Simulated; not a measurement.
# Run report: Ti₄N₅, geometry relaxation (part 3 of 3)

Ti₄N₅ (slab, 9 atoms in the cell); DFT PBEsol, scalar-relativistic, plane waves, PAW, no spin polarisation; cutoff 420 eV, 12×12×1 k-mesh, Gaussian smearing of 0.1 eV. The structure derives from an entry of the Crystallography Open Database. The input holds or restrains some coordinates. It belongs to a series of runs on one base structure; here: clean slab, lower half held.

Geometry of the input (Å; fractional positions):
```
2.9726  0.0000  0.0000
-1.4863  2.5744  0.0000
0.0000  0.0000  26.7086
N  0.3333  0.6667  0.3182
Ti 0.6667  0.3333  0.3637
N  0.0000  0.0000  0.4091
Ti 0.3333  0.6667  0.4546
N  0.6667  0.3333  0.5000
Ti 0.0000  0.0000  0.5454
N  0.3333  0.6667  0.5909
Ti 0.6667  0.3333  0.6363
N  0.0000  0.0000  0.6818
```

**Output, continued**
```
  k-point 0: bands = ["-55.7491", "-55.6137", "-54.5850", "-54.4738", "-32.3384", "-31.9825", "-31.8964", "-31.8964", "-31.7800", "-31.7800", "-31.0244", "-30.8947", "-30.7435", "-30.7435", "-30.6049", "-30.6049", "-14.8933", "-13.8181", "-12.9890", "-11.2789", "-10.5004", "-5.3849", "-3.4874", "-3.3065", "-3.3065", "-2.2099", "-2.2099", "-1.8272", "-1.4122", "-1.4122", "-0.4929", "-0.0627", "-0.0627", "0.8520", "1.6102", "1.6102", "1.8696", "1.8696", "2.3576", "2.7767", "2.7767", "3.4153", "3.8524", "3.8524", "4.0780", "4.0780"]
  k-point 1: bands = ["-55.7438", "-55.6090", "-54.5797", "-54.4690", "-32.3256", "-31.9915", "-31.9229", "-31.9050", "-31.8154", "-31.7871", "-31.0184", "-30.8878", "-30.7847", "-30.7523", "-30.6409", "-30.6125", "-14.7799", "-13.7416", "-12.9721", "-11.2501", "-10.4704", "-5.2939", "-3.7002", "-3.2606", "-3.1232", "-2.4872", "-2.1828", "-1.7468", "-1.6243", "-1.4050", "-0.7687", "-0.1977", "-0.0754", "0.5702", "1.3841", "1.5298", "2.0272", "2.2309", "2.5006", "2.8315", "2.8613", "3.3884", "3.8516", "3.8903", "4.0646", "4.0724"]
  k-point 2: bands = ["-55.7293", "-55.5962", "-54.5652", "-54.4558", "-32.2917", "-32.0622", "-31.9599", "-31.9286", "-31.8978", "-31.8065", "-31.0044", "-30.8932", "-30.8696", "-30.7761", "-30.7379", "-30.6331", "-14.4677", "-13.5443", "-12.9335", "-11.1626", "-10.3759", "-5.0379", "-3.9931", "-3.1575", "-3.0561", "-2.9042", "-2.1740", "-2.1465", "-1.8785", "-1.4166", "-1.1324", "-0.4061", "-0.0721", "0.1259", "1.1682", "1.3119", "1.9187", "2.3969", "2.7235", "3.0814", "3.3064", "3.5640", "3.7833", "3.9041", "4.1836", "4.2882"]
  k-point 18: bands = ["-55.6596", "-55.5346", "-54.4951", "-54.3922", "-32.2981", "-32.2948", "-32.2116", "-32.1258", "-32.0036", "-31.9337", "-31.2099", "-31.1022", "-30.9660", "-30.9544", "-30.9101", "-30.7849", "-13.2450", "-12.8825", "-12.3474", "-10.5413", "-9.6618", "-4.6552", "-4.5284", "-4.0907", "-3.8668", "-3.4406", "-3.2130", "-2.9918", "-2.8026", "-2.4991", "-1.6301", "-0.7485", "0.2985", "0.5878", "0.8550", "0.8717", "2.8230", "2.8901", "2.9041", "3.5212", "3.5839", "4.0749", "4.1250", "4.4441", "4.7485", "5.0296"]
--- Relaxed structure (6 steps of the walk, 6 accepted, 0 SCFs on fresh bases) ---
  F+E_penalty+E_count = -11800.30507466 eV   max|allowed force component| = 1.509e-3 eV/Å
  atoms:
    - { symbol: N, position: [0.3333333333333333, 0.6666666666666666, 0.31824992099999994] }
    - { symbol: Ti, position: [0.6666666666666666, 0.3333333333333333, 0.36368744079999993] }
    - { symbol: N, position: [0.0, 0.0, 0.40912496049999997] }
    - { symbol: Ti, position: [0.3333333333333333, 0.6666666666666666, 0.45456248029999996] }
    - { symbol: N, position: [0.6666666666666666, 0.3333333333333333, 0.5001130886697969] }
    - { symbol: Ti, position: [-3.539327262078683e-31, -1.9949762182451106e-34, 0.5461357236490394] }
    - { symbol: N, position: [0.3333333333333333, 0.6666666666666666, 0.5883625112226064] }
    - { symbol: Ti, position: [0.6666666666666666, 0.3333333333333333, 0.6447102992669486] }
    - { symbol: N, position: [2.3042900849754417e-31, 8.09162354120217e-31, 0.6739052647428802] }
```

**Trajectory as extended XYZ (Å, eV, eV/Å), 6 frames, from step=1 to step=6**
```
9
Lattice="2.9726 0.0000 0.0000 -1.4863 2.5744 0.0000 0.0000 0.0000 26.7086" Properties=species:S:1:pos:R:3:forces:R:3 step=1 energy=-11798.99967
N     0.0000    1.7162    8.5000    0.0000   0.0000   4.3612
Ti    1.4863    0.8581    9.7136    0.0000   0.0000  -5.6805
N     0.0000    0.0000   10.9271    0.0000   0.0000   1.0438
Ti    0.0000    1.7162   12.1407    0.0000   0.0000   0.3209
N     1.4863    0.8581   13.3543    0.0000   0.0000  -0.0001
Ti    0.0000    0.0000   14.5679    0.0000   0.0000  -0.3208
N     0.0000    1.7162   15.7814    0.0000   0.0000  -1.0435
Ti    1.4863    0.8581   16.9950    0.0000   0.0000   5.6800
N     0.0000    0.0000   18.2086    0.0000   0.0000  -4.3613
9
Lattice="2.9726 0.0000 0.0000 -1.4863 2.5744 0.0000 0.0000 0.0000 26.7086" Properties=species:S:1:pos:R:3:forces:R:3 step=2 energy=-11799.96387
N     0.0000    1.7162    8.5000    0.0000   0.0000   4.3630
Ti    1.4863    0.8581    9.7136    0.0000   0.0000  -5.6741
N     0.0000    0.0000   10.9271    0.0000   0.0000   1.0396
Ti    0.0000    1.7162   12.1407    0.0000   0.0000   0.1746
N     1.4863    0.8581   13.3524    0.0000   0.0000   0.0401
Ti    0.0000    0.0000   14.5639    0.0000   0.0000   0.5802
N     0.0000    1.7162   15.7894    0.0000   0.0000  -1.9489
Ti    1.4863    0.8581   17.0788    0.0000   0.0000   3.2036
N     0.0000    0.0000   18.0278    0.0000   0.0000  -1.7793
9
Lattice="2.9726 0.0000 0.0000 -1.4863 2.5744 0.0000 0.0000 0.0000 26.7086" Properties=species:S:1:pos:R:3:forces:R:3 step=3 energy=-11800.27348
N     0.0000    1.7162    8.5000    0.0000   0.0000   4.3634
Ti    1.4863    0.8581    9.7136    0.0000   0.0000  -5.6556
N     0.0000    0.0000   10.9271    0.0000   0.0000   1.0686
Ti    0.0000    1.7162   12.1407    0.0000   0.0000   0.3066
N     1.4863    0.8581   13.3674    0.0000   0.0000  -0.1951
Ti    0.0000    0.0000   14.5883    0.0000   0.0000  -0.1213
N     0.0000    1.7162   15.6947    0.0000   0.0000   0.4466
Ti    1.4863    0.8581   17.2435    0.0000   0.0000  -1.0039
N     0.0000    0.0000   17.9635    0.0000   0.0000   0.7910
9
Lattice="2.9726 0.0000 0.0000 -1.4863 2.5744 0.0000 0.0000 0.0000 26.7086" Properties=species:S:1:pos:R:3:forces:R:3 step=4 energy=-11800.30416
N     0.0000    1.7162    8.5000    0.0000   0.0000   4.3658
Ti    1.4863    0.8581    9.7136    0.0000   0.0000  -5.6654
N     0.0000    0.0000   10.9271    0.0000   0.0000   1.0506
Ti    0.0000    1.7162   12.1407    0.0000   0.0000   0.2505
N     1.4863    0.8581   13.3574    0.0000   0.0000   0.0130
Ti    0.0000    0.0000   14.5859    0.0000   0.0000   0.1344
N     0.0000    1.7162   15.7242    0.0000   0.0000  -0.1746
Ti    1.4863    0.8581   17.2225    0.0000   0.0000   0.0497
N     0.0000    0.0000   18.0050    0.0000   0.0000  -0.0239
9
Lattice="2.9726 0.0000 0.0000 -1.4863 2.5744 0.0000 0.0000 0.0000 26.7086" Properties=species:S:1:pos:R:3:forces:R:3 step=5 energy=-11800.30486
N     0.0000    1.7162    8.5000    0.0000   0.0000   4.3661
Ti    1.4863    0.8581    9.7136    0.0000   0.0000  -5.6640
N     0.0000    0.0000   10.9271    0.0000   0.0000   1.0471
Ti    0.0000    1.7162   12.1407    0.0000   0.0000   0.2214
N     1.4863    0.8581   13.3541    0.0000   0.0000   0.0540
Ti    0.0000    0.0000   14.5870    0.0000   0.0000  -0.0800
N     0.0000    1.7162   15.7107    0.0000   0.0000   0.0599
Ti    1.4863    0.8581   17.2176    0.0000   0.0000  -0.0020
N     0.0000    0.0000   17.9971    0.0000   0.0000  -0.0026
9
Lattice="2.9726 0.0000 0.0000 -1.4863 2.5744 0.0000 0.0000 0.0000 26.7086" Properties=species:S:1:pos:R:3:forces:R:3 step=6 energy=-11800.30508
N     0.0000    1.7162    8.5000    0.0000   0.0000   4.3656
Ti    1.4863    0.8581    9.7136    0.0000   0.0000  -5.6629
N     0.0000    0.0000   10.9271    0.0000   0.0000   1.0517
Ti    0.0000    1.7162   12.1407    0.0000   0.0000   0.2435
N     1.4863    0.8581   13.3573    0.0000   0.0000   0.0014
Ti    0.0000    0.0000   14.5865    0.0000   0.0000   0.0004
N     0.0000    1.7162   15.7143    0.0000   0.0000  -0.0006
Ti    1.4863    0.8581   17.2193    0.0000   0.0000   0.0015
N     0.0000    0.0000   17.9990    0.0000   0.0000  -0.0005
```

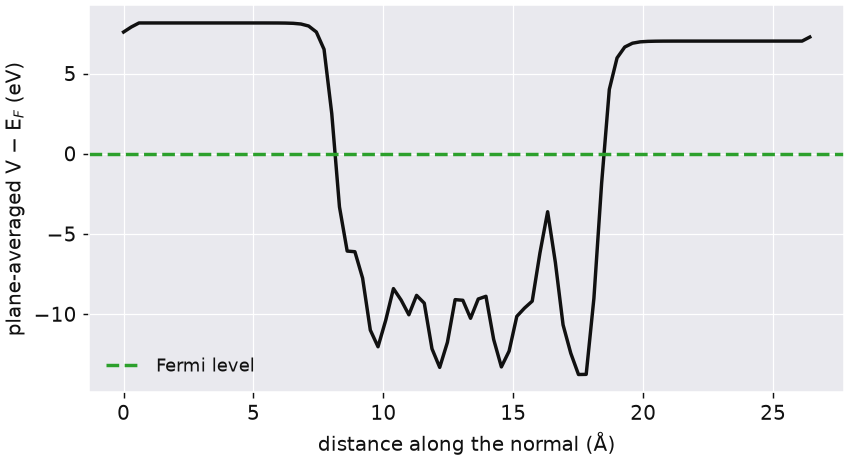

**Figure 1.** Plane average of the electrostatic potential energy of an electron across the cell, from the Fermi level. The vacuum level lies 7.02 eV above the Fermi level on the upper side and 8.15 eV on the lower.

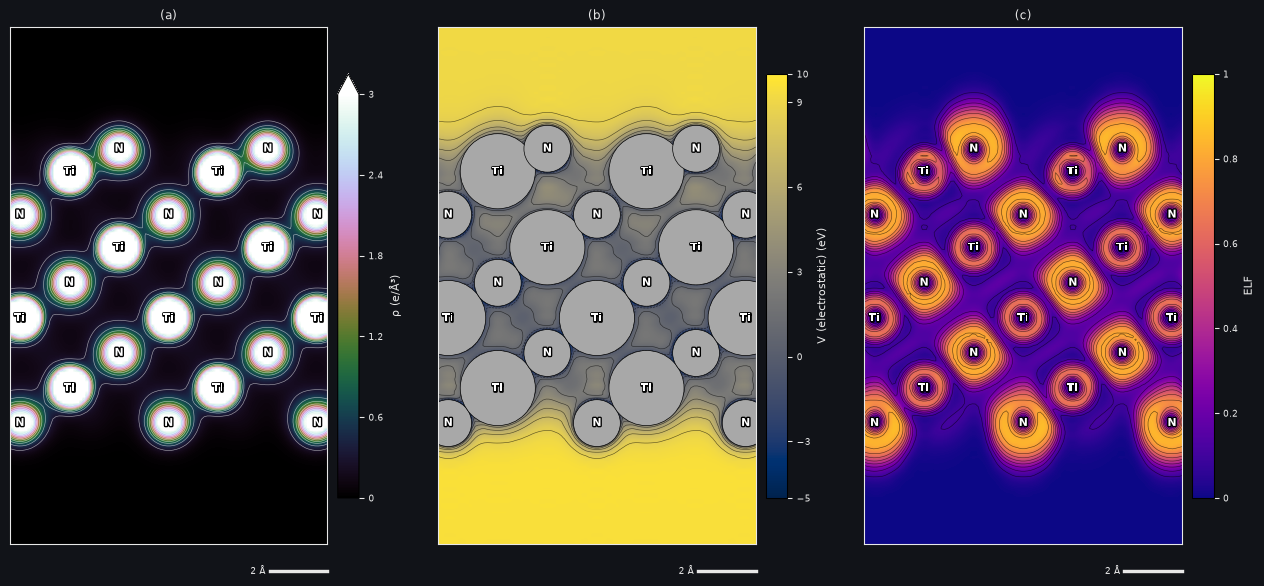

**Figure 2.** (a) valence charge density (pseudo); (b) electrostatic potential (local pseudopotential plus Hartree) felt by an electron; (c) ELF on the (110) plane of the calculation cell, a cut from vacuum to vacuum. Grey discs, where drawn, cover atomic cores. The section cuts through N and Ti sites. Ti–N (1.89 Å): ρ at the midpoint is about 0.92 e/Å³; the ELF is about 0.30 at the midpoint; a polar contact without a shared pair, in a metal. Ti–N (2.05 Å): ρ at the midpoint is about 0.61 e/Å³; the ELF is about 0.25 at the midpoint; no shared pair; the contact is polar. Ti–N (2.10 Å): ρ at the midpoint is about 0.53 e/Å³; the ELF is about 0.20 at the midpoint; a polar contact without a shared pair, in a metal. The density dies away to nearly zero in the vacuum. The strong features right at Ti lie inside the PAW spheres (semicore, d or f shells) and say nothing about bonding. The fields are those of the smooth PAW valence density.

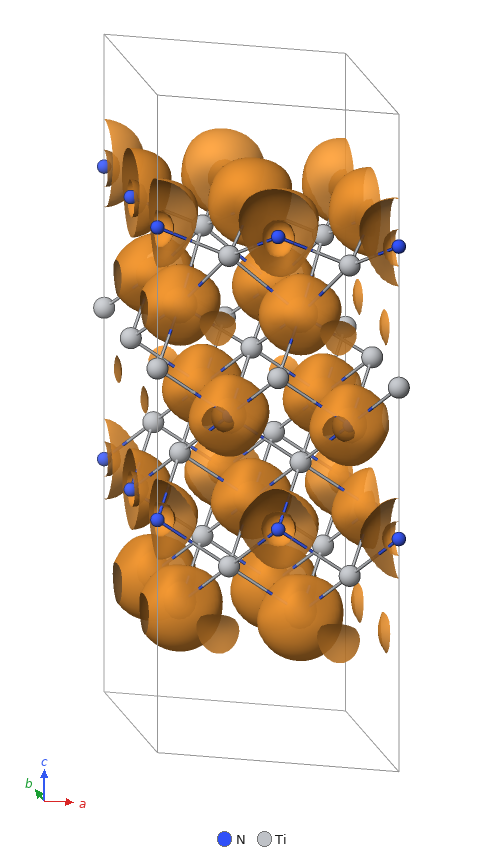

**Figure 3.** Isosurface of the electron localisation function at 0.65 (orange), seen slightly off an axis. Core shells and regions of very low density are left out. Sticks mark near contacts. Profiles from the grid: Ti–N (1.89 Å): the ELF is about 0.30 at the midpoint (a polar contact without a shared pair, in a metal). Ti–N (2.05 Å): the ELF is about 0.25 at the midpoint; a polar contact without a shared pair, in a metal.

**Key numbers**

- outcome: converged under the restraints of the input
- electrons treated: 73
- free energy: −11800.3051 eV
- work function, top face: 7.02 eV
- work function, bottom face: 8.15 eV
- Fermi energy: 1.763 eV
- gap on the k-point mesh: none (metallic)
- final volume: 204.39 Å³
- work function (upper face): 7.02 eV
- largest force (length of the vector) at the end, held atoms and coordinates included: 5.663 eV/Å
- wall time: 31 s (CPU time 61 s)
- peak memory: 0.54 GiB

**Remarks**

Warnings of the run: the exchange-correlation potential is rough where the density is thin. The cell holds an odd number of electrons but the run has no spin polarisation.

Hardware used: 2 threads of AMD EPYC 9R45 (Zen 5). The host was shared with other jobs. The program was a development build.
